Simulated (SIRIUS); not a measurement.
System: anatase TiO₂, space group I4_1/amd (No. 141), 6 atoms in the primitive cell.

Space group I4_1/amd:1 (No. 141). a = 3.784 Å, b = 3.784 Å, c = 9.515 Å, α = 90.00°, β = 90.00°, γ = 90.00°
```csv
atom,site,symmetry,x,y,z
Ti,4a,-4m2,0.0000,0.5000,0.2500
O,8e,2mm.,0.5000,0.5000,0.2919
```

Method: LDA, all-electron FP-LAPW, no spin polarisation, no spin-orbit coupling, 8×8×8 k mesh, Fermi-Dirac smearing of 0.05 eV (SIRIUS).

Predict the main features of the band structure. The path is Γ–X–Y–Σ–Γ–Z–Σ1–N–P–Y1–Z.

The bands leave a gap. The gap along this path is 2.01 eV and indirect, from the valence-band top between Γ and X to the conduction-band bottom at Γ; the smallest direct gap is 2.36 eV, between Γ and Z. At X the top valence band lies only 0.05 eV lower. The top valence band spans 0.9 eV and the lowest conduction band 1.5 eV. The direct gaps are 3.97 eV at Σ, 3.81 eV at N and 3.33 eV at X.

LDA, GGA and most meta-GGA functionals understate gaps. In reduced coordinates of the cell that was run, X is (−0.5, 0.5, 0), Y is (−0.5, 0.5, −0.079), Σ is (−0.29, 0.29, −0.29), Z is (0.5, 0.5, −0.5), Σ1 is (0.29, 0.71, −0.71), N is (0, 0.5, −0.5), P is (−0.25, 0.75, −0.25) and Y1 is (0.079, 0.921, −0.5).

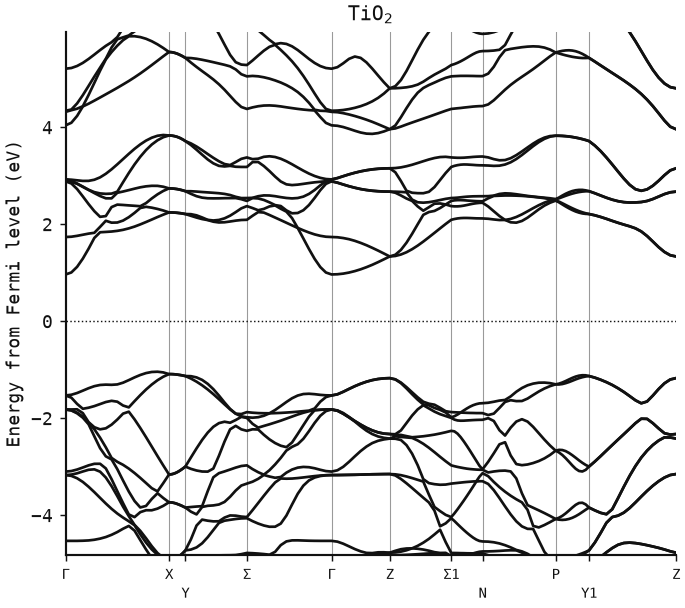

Band structure. Energies are counted from the Fermi level. The path runs straight from each named point to the next.

Run time: a run of the LDA band structure behind this (6 atoms in its input) took 14 min on 2 threads of AMD EPYC 7R43 (Zen 3). The host was shared with other jobs.
